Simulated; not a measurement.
Single-point calculation, with input and output: AlCu (part 1 of 2)

The run: single-point calculation of AlCu (slab, 20 atoms in the cell). Method and program: DFT PBE, scalar-relativistic, plane waves, PAW, no spin polarisation.

The structure derives from an entry of the Crystallography Open Database. It belongs to a series of runs on one base structure; here: (0 0 1) slab cut from the bulk. Figures and captions count atoms from 1; the log counts them from 0 in places.

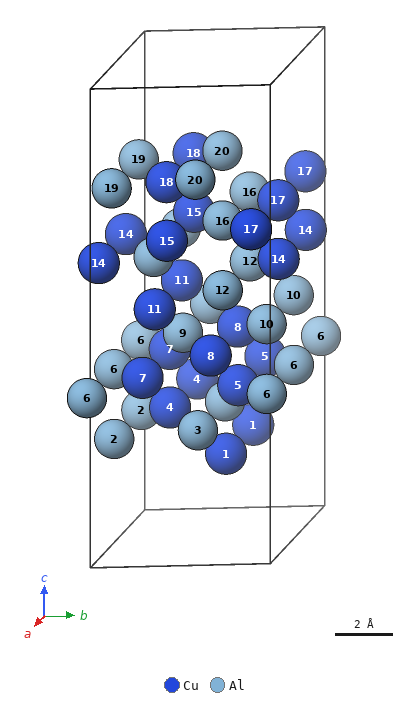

**Figure 1.** The structure as given in the input (spheres-only view of the 2 × 1 repeat of the cell, with the vacuum cut short, seen slightly off an axis; atoms are numbered from 1 in the order of the input). An atom can appear more than once, as a periodic image.

Input:
```yaml
crystal:
  lattice:
    - [4.103287607, 0.0, 0.0]
    - [-2.0516438035, 6.0480067999, 0.0]
    - [0.0, 0.0, 25.51624647]
  atoms:
    - { symbol: Cu, position: [0.3263058219, 0.6526116437, 0.2939303792] }
    - { symbol: Al, position: [0.5307163455, 0.061432691, 0.3272116179] }
    - { symbol: Al, position: [0.7822794411, 0.5645588822, 0.3470140848] }
    - { symbol: Cu, position: [0.1580427322, 0.3160854645, 0.3552808408] }
    - { symbol: Cu, position: [0.3628535633, 0.7257071266, 0.3932800292] }
    - { symbol: Al, position: [0.9894587328, 0.9789174656, 0.4052854993] }
    - { symbol: Cu, position: [0.6160639023, 0.2321278045, 0.4172909693] }
    - { symbol: Cu, position: [0.8208747333, 0.6417494667, 0.4552901578] }
    - { symbol: Al, position: [0.1966380245, 0.3932760489, 0.4635569137] }
    - { symbol: Al, position: [0.4482011201, 0.8964022401, 0.4833593806] }
    - { symbol: Cu, position: [0.6526116437, 0.3052232874, 0.5166406194] }
    - { symbol: Al, position: [0.8570221674, 0.7140443348, 0.5499218581] }
    - { symbol: Al, position: [0.108585263, 0.2171705259, 0.569724325] }
    - { symbol: Cu, position: [0.4843485541, 0.9686971082, 0.5779910809] }
    - { symbol: Cu, position: [0.6891593852, 0.3783187703, 0.6159902694] }
    - { symbol: Al, position: [0.3157645546, 0.6315291093, 0.6279957394] }
    - { symbol: Cu, position: [0.9423697241, 0.8847394482, 0.6400012095] }
    - { symbol: Cu, position: [0.1471805552, 0.2943611104, 0.6780003979] }
    - { symbol: Al, position: [0.5229438463, 0.0458876926, 0.6862671539] }
    - { symbol: Al, position: [0.7745069419, 0.5490138838, 0.7060696208] }
basis:
  ecutwfc: 420
kpoints:
  mp_grid: { grid: [9, 6, 1] }
hamiltonian:
  xc: pbe
scf:
  occupations: { method: gaussian, width: 0.1 }
output:
  forces: true
  stress: true
  eigenvalues: true
efield:
  axis: 3
  dipole_correction: true
  ramp_width: 0.04
```

Launched with:
```bash
dft run input.yaml --threads 2 --pin off --max-ram 5120MiB --backend cpu --events-out ev --progress --plain --runs-dir out
```

Output:
```
Warning: crystal.symmetry: narrowed to the stabiliser of the k-point mesh — unitary ops 2 → 1; excluded 1 operation that carries a point of the 9×6×1 mesh (shift [0, 0, 0]) off the mesh (the run samples exactly the mesh kpoints.mp_grid names, as under crystal.symmetry.detect: false, and its converged state has the mesh's symmetry, not the crystal's; ε∞, the Born charges and the force constants of a linear response (`dielectric:` by the response, `phonons.method: dfpt`) are averaged over those of the crystal's operations that the state keeps within a tolerance, where `mesh_tensors`, `unaveraged_element` or `gamma_mean_max_change_ev_ang2` stands beside them; a row that `dielectric.field_direction` solves alone is averaged likewise, with nothing beside; a Γ-centred mesh of equal divisions is mapped onto itself by every operation and keeps the whole group, as does a half-shifted one under kpoints.further_shifts: images)
Engine: dft, aarch64-unknown-linux-gnu
Pseudopotentials: kind: paw
Pseudopotential: Cu, paw, valence charge 19, recommended cutoff 420 eV (normal), Cu.paw
Pseudopotential: Al, paw, valence charge 3, recommended cutoff 420 eV (normal), Al.paw
Functional definition: PBE
  parameter kappa = 0.804
  parameter beta = 0.06672455060314922
  exchange = pbe_x(kappa = kappa, mu = beta*pi^2/3)
  correlation = pbe_c(beta = beta)
Crystal: 20 atoms, lattice volume = 633.229 Å³
Basis set: ecut = 420 eV, 12379 PW (Γ), exchange–correlation on 60×90×360 points (8 copies of the dense FFT grid, shifted against one another)
Bands: 132, of which v1, the nominal top of the filled ones, is band 110 counted from 1 (109 counted from 0)
Symmetry: 1 space group operations
k-points: 28 of 54 (time reversal used)
Non-local potential: Cu, projectors of the file, l = 0: 3, l = 1: 2, l = 2: 3, l = 3: 1
Non-local potential: Al, projectors of the file, l = 0: 2, l = 1: 2, l = 2: 1
PAW form: soft (Blöchl's): semilocal exchange-correlation on the pseudo side does not see the compensation charge
PAW one-centre angular grid: Cu, 590 points (default); XC on 64 Gauss nodes
PAW one-centre angular grid: Al, 110 points (default); XC on 64 Gauss nodes
Initial density: superposition of atomic densities (neutral atoms: chi_scale 0, normalization atom), corrected by the library's trained network
Initial wavefunctions: pseudopotential atomic-orbital guess
Functional: x = pbe(κ = 0.804, μ = 0.2195149727645171), c = pbe(β = 0.06672455060314922)
SCF iter   1: F=—  HF=-71626.154420 eV  |F-HF|=—  |Δ(HF+E_count)|=         —  Δρ=2.94e-3  dr2=2.03e-1  ethr=1.77e-3  p=0.026 e·Å  D=7.55e-3 V/Å  ΔV_dip=-0.19 eV  dr2_dipole=6.12e-2  V_vac-E_F(+/−)=4.14/4.34 eV  ⟨swp⟩=9.5  Hψ=16897  notcnv=0  defer=86
efield: sawtooth ramp at fractional position 0.9800 (placed from the atoms, in the widest stretch of the axis that holds none; the zero of the levels goes with the place), width 0.0400; the density the first Hamiltonian is built on has a dipole p = 0.026 e·Å; the dipole correction subtracts the counter field D = 7.55e-3 V/Å, which shifts the + side's vacuum level by -0.19 eV against the − side's; the planar-averaged density in the ramp window peaks in size at 1.0e-5 e/Å³
preconditioner: auto → LDOS  [metal: Δε(μ)=0.014 eV  Ē_g=6.744 eV  σ=0.100 eV  W_gap=0.08  n_scr=138 (ndim 8)  ℏωp=17.5 eV  f_vac=0.493  D(μ)=7.81/eV (n_scr^D=30)  β→1.0]
SCF iter   2: F=—  HF=-71626.198206 eV  |F-HF|=—  |Δ(HF+E_count)|=   4.38e-2  Δρ=6.20e-3  dr2=1.52e-1  ethr=9.22e-5  p=0.009 e·Å  D=2.54e-3 V/Å  ΔV_dip=-0.06 eV  dr2_dipole=7.44e-4  V_vac-E_F(+/−)=4.25/4.32 eV  ⟨swp⟩=2.3  Hψ=7070  notcnv=0  defer=412
SCF iter   3: F=—  HF=-71626.170244 eV  |F-HF|=—  |Δ(HF+E_count)|=   2.80e-2  Δρ=8.16e-4  dr2=6.65e-3  ethr=6.92e-5  p=0.009 e·Å  D=2.65e-3 V/Å  ΔV_dip=-0.07 eV  dr2_dipole=1.73e-5  V_vac-E_F(+/−)=4.25/4.32 eV  ⟨swp⟩=2.0  Hψ=5147  notcnv=0  defer=412
SCF iter   4: F=—  HF=-71626.169834 eV  |F-HF|=—  |Δ(HF+E_count)|=   4.10e-4  Δρ=5.16e-4  dr2=2.06e-3  ethr=3.02e-6  p=0.006 e·Å  D=1.84e-3 V/Å  ΔV_dip=-0.05 eV  dr2_dipole=5.59e-5  V_vac-E_F(+/−)=4.27/4.32 eV  ⟨swp⟩=2.0  Hψ=5294  notcnv=0  defer=412
SCF iter   5: F=—  HF=-71626.169947 eV  |F-HF|=—  |Δ(HF+E_count)|=   1.13e-4  Δρ=5.87e-4  dr2=1.75e-3  ethr=9.36e-7  p=0.005 e·Å  D=1.42e-3 V/Å  ΔV_dip=-0.04 eV  dr2_dipole=8.41e-5  V_vac-E_F(+/−)=4.28/4.31 eV  ⟨swp⟩=2.0  Hψ=6308  notcnv=0  defer=412
SCF iter   6: F=—  HF=-71626.169719 eV  |F-HF|=—  |Δ(HF+E_count)|=   2.28e-4  Δρ=1.11e-4  dr2=3.09e-4  ethr=7.95e-7  p=0.004 e·Å  D=1.25e-3 V/Å  ΔV_dip=-0.03 eV  dr2_dipole=7.42e-5  V_vac-E_F(+/−)=4.28/4.31 eV  ⟨swp⟩=2.0  Hψ=5814  notcnv=0  defer=412
SCF iter   7: F=—  HF=-71626.169707 eV  |F-HF|=—  |Δ(HF+E_count)|=   1.17e-5  Δρ=1.20e-4  dr2=8.64e-5  ethr=1.40e-7  p=0.004 e·Å  D=1.05e-3 V/Å  ΔV_dip=-0.03 eV  dr2_dipole=1.19e-5  V_vac-E_F(+/−)=4.29/4.32 eV  ⟨swp⟩=2.0  Hψ=4920  notcnv=0  defer=412
SCF iter   8: F=—  HF=-71626.169882 eV  |F-HF|=—  |Δ(HF+E_count)|=   1.75e-4  Δρ=3.77e-5  dr2=9.66e-6  ethr=3.93e-8  p=0.004 e·Å  D=1.01e-3 V/Å  ΔV_dip=-0.03 eV  dr2_dipole=7.15e-7  V_vac-E_F(+/−)=4.29/4.32 eV  ⟨swp⟩=2.0  Hψ=5050  notcnv=0  defer=357
SCF iter   9: F=—  HF=-71626.169883 eV  |F-HF|=—  |Δ(HF+E_count)|=   7.88e-7  Δρ=1.76e-5  dr2=1.96e-6  ethr=4.39e-9  p=0.003 e·Å  D=9.89e-4 V/Å  ΔV_dip=-0.03 eV  dr2_dipole=1.66e-7  V_vac-E_F(+/−)=4.29/4.32 eV  ⟨swp⟩=2.9  Hψ=7338  notcnv=0  defer=357
SCF iter  10: F=—  HF=-71626.169883 eV  |F-HF|=—  |Δ(HF+E_count)|=   6.61e-7  Δρ=7.98e-6  dr2=3.78e-7  ethr=8.90e-10  p=0.003 e·Å  D=9.88e-4 V/Å  ΔV_dip=-0.03 eV  dr2_dipole=4.52e-8  V_vac-E_F(+/−)=4.29/4.32 eV  ⟨swp⟩=2.0  Hψ=4961  notcnv=0  defer=357
SCF iter  11: F=—  HF=-71626.169884 eV  |F-HF|=—  |Δ(HF+E_count)|=   1.96e-7  Δρ=4.76e-6  dr2=1.37e-7  ethr=4.55e-11  p=0.003 e·Å  D=9.91e-4 V/Å  ΔV_dip=-0.03 eV  dr2_dipole=4.99e-9  V_vac-E_F(+/−)=4.29/4.32 eV  ⟨swp⟩=18.9  Hψ=19330  notcnv=0
SCF iter  12: F=-71626.169884 eV  HF=-71626.169884 eV  |F-HF|=5.66e-8  |Δ(HF+E_count)|=   7.99e-8  Δρ=1.41e-6  dr2=2.32e-8  ethr=4.55e-11  p=0.003 e·Å  D=9.89e-4 V/Å  ΔV_dip=-0.03 eV  dr2_dipole=4.95e-9  V_vac-E_F(+/−)=4.29/4.32 eV  ⟨swp⟩=5.9  Hψ=12358  notcnv=0
SCF 1 converged in 12 iterations: F = -71626.169884 eV  dr2 = 2.32e-8
  greatest PAW one-centre occupation: 1.000 electrons in one spin orbital (limit 2), on the Cu atom at site 0 (counted from 0), in its partial waves of l = 0
```

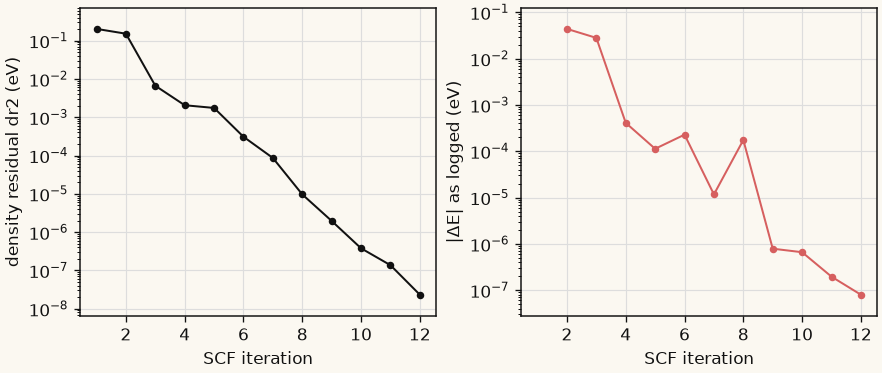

**Figure 2.** Convergence of the self-consistent field: density residual dr2 and size of the energy change against the SCF iteration. The residual falls at every step.

```
SCF converged after 12 iterations
Free energy (F): -71626.169884 eV
Harris-Foulkes:  -71626.169884 eV  (|F-HF|=5.66e-8)
Internal energy: -71626.129589 eV  (E = F + TS)
E sigma→0 (E₀):  -71626.149736 eV
Entropy (-TS):   -0.040295 eV (-2.015 meV/atom)
Fermi energy:    2.911247 eV
Dipole field:    D = 0.000936 V/Å  (p = 0.003274 e·Å, saw-weighted, corrected)
Work function:   Φ+ = 4.2919 eV   Φ− = 4.3157 eV
Levels:          The Fermi level and band energies are counted from a zero that moves with the ramp; work functions are not
--- Per-component energies (eV) ---
  E_band       = -6410.896315
  E_kinetic    = 3219.475682
  E_local      = -296360.157433  (includes V_loc(G=0)·N_el)
  E_nonlocal   = 3976.468793
  E_hartree    = 144358.410646
  E_xc         = -1290.670115
  E_vxc        = -1442.194990  (∫ρ·V_xc dr)
  E_paw        = -21283.154637  (= ΣΔE_a)
  E_vpaw       = -4521.318692  (= ΣTr[D̂ρ^β])
  E_aug_tail   = 0.002797  (compensation charges beyond the density's cutoff)
  E_efield     = 0.000002  (sawtooth field / dipole correction)
  E_vefield    = 0.013624  (∫n·V_field dr)
  E_ewald      = 95753.494676
  E_smearing   = -0.040295  (= −TS)
  E_closure    = 0.000000  (closes the sum)
  Σ components = -71626.169884   (vs F -71626.169884, Δ=0.00e0)
--- Forces (eV/Å), atoms counted from 1 ---
  atom   1  Cu     0.00143719     0.31973080     0.66343792
  atom   2  Al    -0.00306238    -0.05661772    -0.43311097
  atom   3  Al    -0.00155696    -0.19411210    -0.33069688
  atom   4  Cu     0.00162445     0.13258685    -0.22359739
  atom   5  Cu    -0.00324548    -0.07116577     0.17760278
  atom   6  Al     0.00581584     0.04274472    -0.19412258
  atom   7  Cu    -0.00383157    -0.03818179     0.23772897
  atom   8  Cu    -0.00253122    -0.11248471    -0.07956903
  atom   9  Al     0.00529683     0.00098624    -0.07090764
  atom  10  Al     0.00072938     0.05104017    -0.05062696
  atom  11  Cu    -0.00124319     0.00246606     0.01130770
  atom  12  Al    -0.00019507    -0.06769717     0.02428186
  atom  13  Al    -0.00170897     0.00316414     0.11742827
  atom  14  Cu     0.00294695     0.06870702    -0.06289685
  atom  15  Cu     0.00136153     0.02671877    -0.41176761
  atom  16  Al    -0.00422645     0.04866552     0.34101540
  atom  17  Cu     0.00296923     0.19866507     0.42436442
  atom  18  Cu    -0.00602974    -0.32127343     0.22936548
  atom  19  Al     0.00179497     0.18725349    -0.34758948
  atom  20  Al     0.00365507    -0.22120891    -0.02159958
  max |Σ_I F_I| component: 4.78e-5 eV/Å
--- Stress (GPa, compression-positive) ---
       -1.109721       0.006084       0.002489
        0.006084      -1.041349      -0.408404
        0.002489      -0.408404       0.254990
  P = ⅓ Tr σ = -0.6320 GPa (-6.320 kbar)
--- Band table (eV; the first three rows and the last of 28) ---
```

Run time: the PBE single point behind this (20 atoms in its input) took 3.3 min (wall time) on 2 threads of Arm Neoverse V2, with a peak memory of 2 GiB. The host was shared, so the time is rough. The program was a development build.
